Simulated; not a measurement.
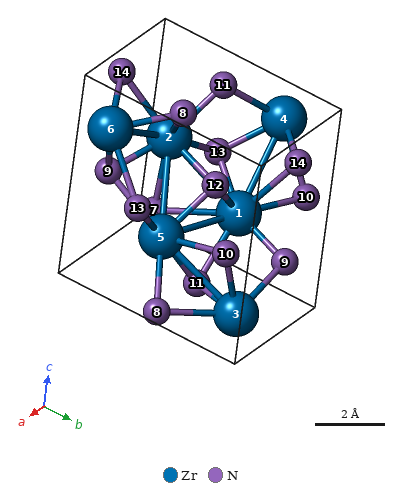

**Figure 1.** The input geometry (ball-and-stick view of the cell of the calculation, seen slightly off an axis; atoms are numbered from 1 in the order of the input).

**Run report: Zr₃N₄, single-point calculation**

Zr₃N₄ (I-43d, 14 atoms in the cell), computed with DFT PBE, scalar-relativistic, plane waves, PAW, no spin polarisation.

The structure derives from an entry of the Crystallography Open Database. It belongs to a series of runs on one base structure; here: structure reported for this formula (I-43d, No. 220). Figures and captions count atoms from 1; the log counts them from 0 in places.

### The input
```yaml
crystal:
  lattice:
    - [-3.37, 3.37, 3.37]
    - [3.37, -3.37, 3.37]
    - [3.37, 3.37, -3.37]
  atoms:
    - { symbol: Zr, position: [0.25, 0.625, 0.375] }
    - { symbol: Zr, position: [0.375, 0.25, 0.625] }
    - { symbol: Zr, position: [0.75, 0.875, 0.125] }
    - { symbol: Zr, position: [0.125, 0.75, 0.875] }
    - { symbol: Zr, position: [0.625, 0.375, 0.25] }
    - { symbol: Zr, position: [0.875, 0.125, 0.75] }
    - { symbol: "N", position: [0.126, 0.126, 0.126] }
    - { symbol: "N", position: [0.874, 0.5, 0.0] }
    - { symbol: "N", position: [0.5, 0.0, 0.374] }
    - { symbol: "N", position: [0.0, 0.874, 0.5] }
    - { symbol: "N", position: [0.374, 0.5, 0.0] }
    - { symbol: "N", position: [0.626, 0.626, 0.626] }
    - { symbol: "N", position: [0.0, 0.374, 0.5] }
    - { symbol: "N", position: [0.5, 0.0, 0.874] }
basis:
  ecutwfc: 420
kpoints:
  mp_grid: { grid: [4, 4, 4] }
hamiltonian:
  xc: pbe
scf:
  occupations: { method: gaussian, width: 0.1 }
  lower_state_search: "off"
output:
  forces: true
  stress: true
  eigenvalues: true
```

Run on 1 thread of Arm Neoverse V2, 24 GiB of memory available, shared host.

Command:
```bash
dft run input.yaml --threads 1 --pin off --max-ram 2560MiB --backend cpu --events-out ev --progress --plain --runs-dir out
```

### The program's output
```
Engine: dft, aarch64-unknown-linux-gnu
Pseudopotentials: kind: paw
Pseudopotential: Zr, paw, valence charge 12, recommended cutoff 420 eV (normal), Zr.paw
Pseudopotential: N, paw, valence charge 5, recommended cutoff 420 eV (normal), N.paw
Functional definition: PBE
  parameter kappa = 0.804
  parameter beta = 0.06672455060314922
  exchange = pbe_x(kappa = kappa, mu = beta*pi^2/3)
  correlation = pbe_c(beta = beta)
Crystal: 14 atoms, lattice volume = 153.091 Å³
Basis set: ecut = 420 eV, 3043 PW (Γ), exchange–correlation on 80×80×80 points (8 copies of the dense FFT grid, shifted against one another)
Bands: 70, of which v1, the nominal top of the filled ones, is band 56 counted from 1 (55 counted from 0)
Symmetry: 24 space group operations
Space group: I-43d (ITA 220), of the structure as read, at distance tolerance 5.3e-5 Å
k-points: 8 of 64 (time reversal used)
Non-local potential: Zr, projectors of the file, l = 0: 3, l = 1: 2, l = 2: 2, l = 3: 2
Non-local potential: N, projectors of the file, l = 0: 2, l = 1: 2, l = 2: 1
PAW form: soft (Blöchl's): semilocal exchange-correlation on the pseudo side does not see the compensation charge
PAW one-centre angular grid: Zr, 590 points (default); XC on 64 Gauss nodes
PAW one-centre angular grid: N, 110 points (default); XC on 64 Gauss nodes
Initial density: superposition of atomic densities (neutral atoms: chi_scale 0, normalization atom), corrected by the library's trained network
Initial wavefunctions: pseudopotential atomic-orbital guess
Functional: x = pbe(κ = 0.804, μ = 0.2195149727645171), c = pbe(β = 0.06672455060314922)
SCF iter   1: F=—  HF=-28195.759977 eV  |F-HF|=—  |Δ(HF+E_count)|=         —  Δρ=4.04e-3  dr2=7.68e-3  ethr=1.77e-3  ⟨swp⟩=4.2  Hψ=2047  notcnv=0
preconditioner: auto → Resta (q_TF=auto, 2.590 Å⁻¹)  ε∞=4.2  [insulator: Δε(μ)=0.700 eV  Ē_g=16.718 eV  σ=0.100 eV  W_gap=1.00  n_scr=42 (ndim 8)  ℏωp=30.0 eV  f_vac=0.000  D(μ)=0.00/eV (n_scr^D=0)  ε∞_Penn≈4.2]
SCF iter   2: F=—  HF=-28195.757814 eV  |F-HF|=—  |Δ(HF+E_count)|=   2.16e-3  Δρ=2.18e-3  dr2=1.95e-3  ethr=6.86e-6  ⟨swp⟩=2.2  Hψ=1024  notcnv=0
SCF iter   3: F=—  HF=-28195.759579 eV  |F-HF|=—  |Δ(HF+E_count)|=   1.76e-3  Δρ=6.56e-4  dr2=5.46e-4  ethr=1.74e-6  ⟨swp⟩=2.0  Hψ=755  notcnv=0
automatic band count: iteration 3 solves 65 bands in place of 70: the levels show a gap, and the empty bands left out lie too high to hold charge; the band table lists the bands solved (type scf.n_extra_bands for more)
SCF iter   4: F=—  HF=-28195.759576 eV  |F-HF|=—  |Δ(HF+E_count)|=   2.58e-6  Δρ=1.32e-4  dr2=1.47e-5  ethr=4.88e-7  ⟨swp⟩=2.0  Hψ=755  notcnv=0
SCF iter   5: F=—  HF=-28195.759534 eV  |F-HF|=—  |Δ(HF+E_count)|=   4.27e-5  Δρ=2.65e-5  dr2=6.23e-7  ethr=1.31e-8  ⟨swp⟩=2.4  Hψ=839  notcnv=0
SCF iter   6: F=-28195.759534 eV  HF=-28195.759534 eV  |F-HF|=3.89e-9  |Δ(HF+E_count)|=   2.44e-7  Δρ=7.72e-6  dr2=4.65e-8  ethr=8.93e-11  ⟨swp⟩=7.9  Hψ=2045  notcnv=0
SCF 1 converged in 6 iterations: F = -28195.759534 eV  dr2 = 4.65e-8
  greatest PAW one-centre occupation: 0.995 electrons in one spin orbital (limit 2), on the Zr atom at site 5 (counted from 0), in its partial waves of l = 0
```

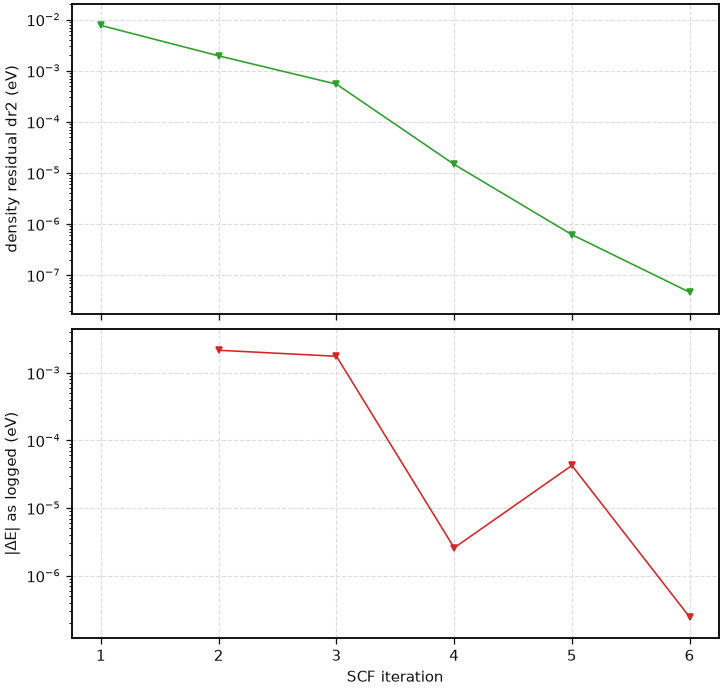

**Figure 2.** Convergence of the self-consistent field: density residual dr2 and size of the energy change against the SCF iteration. The residual falls at every step.

```
SCF converged after 6 iterations
Free energy (F): -28195.759534 eV
Harris-Foulkes:  -28195.759534 eV  (|F-HF|=3.89e-9)
Internal energy: -28195.759534 eV  (E = F + TS)
E sigma→0 (E₀):  -28195.759534 eV
Entropy (-TS):   -0.000000 eV (-0.000 meV/atom)
Fermi energy:    16.577404 eV
--- Per-component energies (eV) ---
  E_band       = -86.783218
  E_kinetic    = 3071.184162
  E_local      = -3854.959717  (includes V_loc(G=0)·N_el)
  E_nonlocal   = 825.064068
  E_hartree    = 1139.056530
  E_xc         = -1469.105018
  E_vxc        = -1781.334317  (∫ρ·V_xc dr)
  E_paw        = -18734.536179  (= ΣΔE_a)
  E_vpaw       = -624.841787  (= ΣTr[D̂ρ^β])
  E_aug_tail   = 0.000930  (compensation charges beyond the density's cutoff)
  E_ewald      = -9172.464309
  E_smearing   = -0.000000  (= −TS)
  E_closure    = -0.000000  (closes the sum)
  Σ components = -28195.759534   (vs F -28195.759534, Δ=0.00e0)
--- Forces (eV/Å), atoms counted from 1 ---
  atom   1  Zr     0.00000000     0.00000000     0.00000000
  atom   2  Zr    -0.00000000     0.00000000    -0.00000000
  atom   3  Zr    -0.00000000    -0.00000000     0.00000000
  atom   4  Zr     0.00000000     0.00000000    -0.00000000
  atom   5  Zr     0.00000000     0.00000000    -0.00000000
  atom   6  Zr    -0.00000000     0.00000000     0.00000000
  atom   7  N      0.18432292     0.18432292     0.18432292
  atom   8  N      0.18432292    -0.18432292    -0.18432292
  atom   9  N     -0.18432292    -0.18432292     0.18432292
  atom  10  N     -0.18432292     0.18432292    -0.18432292
  atom  11  N      0.18432292    -0.18432292    -0.18432292
  atom  12  N      0.18432292     0.18432292     0.18432292
  atom  13  N     -0.18432292     0.18432292    -0.18432292
  atom  14  N     -0.18432292    -0.18432292     0.18432292
  max |Σ_I F_I| component: 1.39e-16 eV/Å
--- Stress (GPa, compression-positive) ---
        7.630027       0.000000      -0.000000
       -0.000000       7.630027       0.000000
        0.000000       0.000000       7.630027
  P = ⅓ Tr σ = 7.6300 GPa (76.300 kbar)
--- Band table (eV; the first three rows and the last of 8) ---
  k-point 0: bands = ["-32.3618", "-32.2174", "-32.2174", "-32.2174", "-32.1690", "-32.1690", "-10.9275", "-10.9275", "-10.9275", "-10.8344", "-10.8344", "-10.8344", "-10.7275", "-10.3025", "-10.3025", "-10.3025", "-10.2420", "-10.2420", "-10.0084", "-10.0084", "-10.0084", "-10.0004", "-10.0004", "-10.0004", "0.9821", "1.9662", "3.4844", "3.4844", "3.4844", "3.5384", "3.5384", "3.5384", "10.5052", "10.5052", "10.5274", "10.5274", "10.5274", "11.4680", "11.4680", "11.8277", "12.8142", "12.8142", "12.8142", "13.6618", "13.6965", "13.6965", "13.6965", "14.4279", "14.4279", "14.4279", "14.9829", "14.9829", "14.9829", "16.2300", "16.2300", "16.2300", "16.9192", "16.9192", "17.7324", "17.7324", "17.7324", "19.6270", "19.6270", "19.6270", "20.7161"]
  k-point 1: bands = ["-32.3383", "-32.2325", "-32.2204", "-32.2197", "-32.1732", "-32.1688", "-10.9828", "-10.9705", "-10.8663", "-10.8563", "-10.7132", "-10.6769", "-10.6063", "-10.4633", "-10.3641", "-10.2947", "-10.2111", "-10.1616", "-10.1002", "-10.0950", "-10.0776", "-10.0355", "-9.9940", "-9.9917", "1.3941", "2.1551", "3.1778", "3.2176", "3.3290", "3.3441", "3.5164", "3.5453", "10.2377", "10.5357", "11.0053", "11.1521", "11.2327", "11.7401", "11.8121", "11.8982", "12.5675", "12.6768", "12.9119", "13.4673", "13.5254", "13.5702", "13.6104", "14.0641", "14.1839", "14.2654", "14.3977", "14.4080", "14.9455", "15.3369", "15.7085", "15.9283", "17.6375", "17.7474", "18.2592", "18.2743", "18.4929", "19.1752", "19.4177", "19.5992", "20.4846"]
  k-point 2: bands = ["-32.2826", "-32.2826", "-32.2226", "-32.2226", "-32.1715", "-32.1715", "-10.9785", "-10.9785", "-10.7930", "-10.7930", "-10.6335", "-10.6335", "-10.4643", "-10.4643", "-10.4289", "-10.4289", "-10.2315", "-10.2315", "-10.1575", "-10.1575", "-10.0629", "-10.0629", "-9.9945", "-9.9945", "2.3140", "2.3140", "2.6907", "2.6907", "3.1695", "3.1695", "3.4980", "3.4980", "10.8073", "10.8073", "11.2050", "11.2050", "11.9543", "11.9543", "12.2682", "12.2682", "12.4722", "12.4722", "12.6594", "12.6594", "13.4277", "13.4277", "13.7511", "13.7511", "13.8993", "13.8993", "14.3071", "14.3071", "14.7017", "14.7017", "15.3230", "15.3230", "18.4873", "18.4873", "18.5713", "18.5713", "19.3129", "19.3129", "19.8899", "19.8899", "20.2802"]
  k-point 7: bands = ["-32.2258", "-32.2258", "-32.2258", "-32.2258", "-32.2258", "-32.2258", "-10.7298", "-10.7298", "-10.7298", "-10.7298", "-10.7298", "-10.7298", "-10.6405", "-10.6405", "-10.1990", "-10.1990", "-10.1990", "-10.1990", "-10.1801", "-10.1801", "-10.1801", "-10.1801", "-10.1801", "-10.1801", "2.6793", "2.6793", "2.6793", "2.6793", "2.6793", "2.6793", "3.8262", "3.8262", "11.1744", "11.1744", "11.1744", "11.1744", "11.1744", "11.1744", "11.9943", "11.9943", "11.9943", "11.9943", "11.9943", "11.9943", "13.7239", "13.7239", "13.7239", "13.7239", "13.7239", "13.7239", "14.6143", "14.6143", "15.6731", "15.6731", "15.6731", "15.6731", "19.6319", "19.6319", "19.6319", "19.6319", "19.6319", "19.6319", "19.9627", "19.9627", "20.4275"]
```

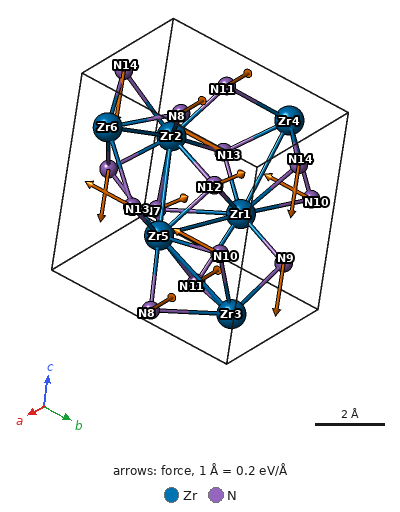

**Figure 3.** Forces on the atoms as orange arrows (ball-and-stick view of the cell of the calculation, seen slightly off an axis; atoms are numbered from 1 in the order of the input). The largest act on all 8 N atoms (0.32 eV/Å). The geometry is not a stationary point of this energy.

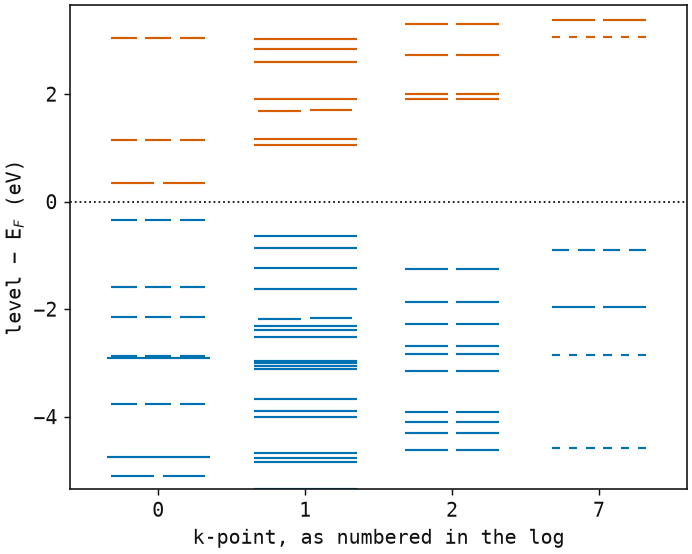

**Figure 4.** Kohn–Sham levels near the Fermi level (dotted) at the few k-points that the log prints; levels within 0.02 eV of each other stand side by side. Among these points the highest filled and lowest empty levels are 0.69 eV apart, which is the gap on the mesh.

### Summary

- outcome: converged
- space group (tolerance 0.01 Å): I-43d (220)
- electrons treated: 112
- free energy: −28195.7595 eV
- Fermi energy: 16.577 eV
- gap on the k-point mesh: 0.69 eV
- pressure: 7.63 GPa
- largest force (length of the vector): 0.319 eV/Å
- wall time: 5.2 s
- peak memory: 0.38 GiB

### Notes

The cell is under a pressure of 7.6 GPa at this level, so it is not at its equilibrium volume.
